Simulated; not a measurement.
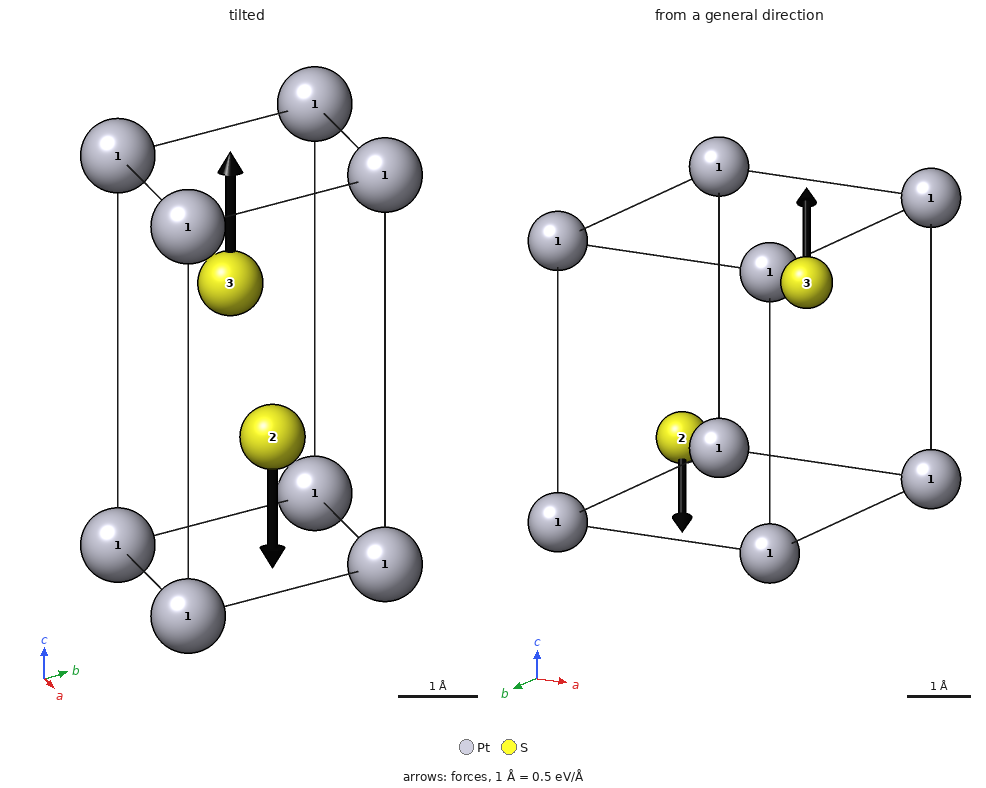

Structure drawing (spheres-only), viewed slightly off an axis and from a general direction. The wireframe shows the simulation cell. The arrows are the computed forces on the atoms.

System: PtS$_{2}$. Results below were computed with DFT PBE, scalar-relativistic, plane waves, PAW; the settings were 420 eV cutoff, 12×12×8 k-mesh, Gaussian smearing of 0.05 eV, no spin polarisation.

**Are the atoms in equilibrium?**

No. The atoms still feel forces of up to about 0.68 eV/Å, far above a usual threshold of 0.01 to 0.03 eV/Å.

**Which atom is pushed hardest?**

S2 and S3, about 0.68 eV/Å.

The model was built from a structure as deposited in the Crystallography Open Database. The cell was then strained or its atoms displaced on purpose. A calculation with the program used it as input.

Cost: the PBE single point behind this (3 atoms in its input) needed 3.1 s on one thread of Intel Xeon 6975P-C (Granite Rapids), with a peak memory of 0.42 GiB. The host was shared, so the time is rough. The program was a development build.
